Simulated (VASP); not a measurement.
System: zincblende CdTe, space group F-43m, 2 atoms in the primitive cell.

Space group F-43m (No. 216). a = 6.636 Å, b = 6.636 Å, c = 6.636 Å, α = 90.00°, β = 90.00°, γ = 90.00°
| atom | site | symmetry | x | y | z |
| --- | --- | --- | --- | --- | --- |
| Cd | 4a | -43m | 0.0000 | 0.0000 | 0.0000 |
| Te | 4d | -43m | 0.2500 | 0.2500 | 0.7500 |

Level of theory: PBE, VASP PAW PBE potentials, release 64 (Cd, Te), no spin polarisation, no spin-orbit coupling, 4×4×4 k mesh, 520 eV cutoff, Gaussian smearing of 0.02 eV; code VASP 6.6.1.

What does the calculation give for the electronic structure? The path is Γ–X–W–K–Γ–L–U–W–L–K|U–X.

The material is gapped. The gap along this path is 0.54 eV and direct: both edges lie at Γ. Three bands meet at the valence-band top at Γ: it is triply degenerate (spin aside). The top valence band spans 1.9 eV and the lowest conduction band 3.4 eV. The direct gaps are 2.41 eV at L, 4.26 eV at U and 5.91 eV at W.

Spin-orbit coupling is left out, which matters for Te. LDA, GGA and most meta-GGA functionals understate gaps. The cell was derived from a database entry in an earlier step, so it needn't be the measured one.

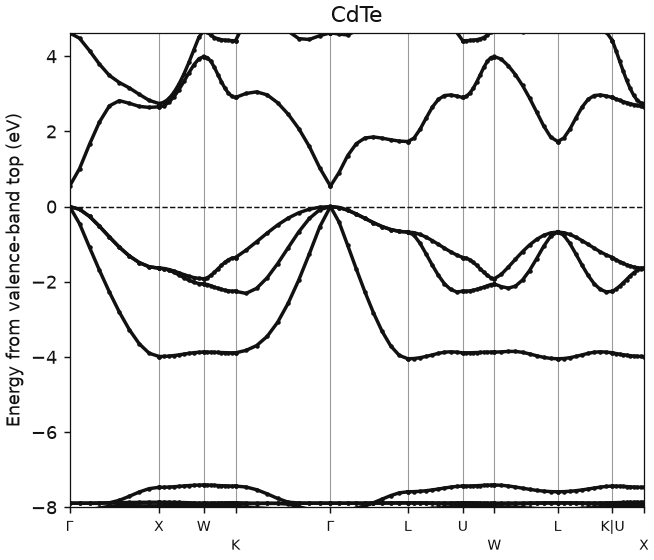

Band structure. Energies are counted from the top of the valence band.

Timing: the PBE band structure behind this (2 atoms in its input) needed 2.7 min on one MPI rank of AMD EPYC 7R43 (Zen 3). Launch command: `mpirun -np 1 vasp_std > vasp.out`. The host was shared with other jobs.
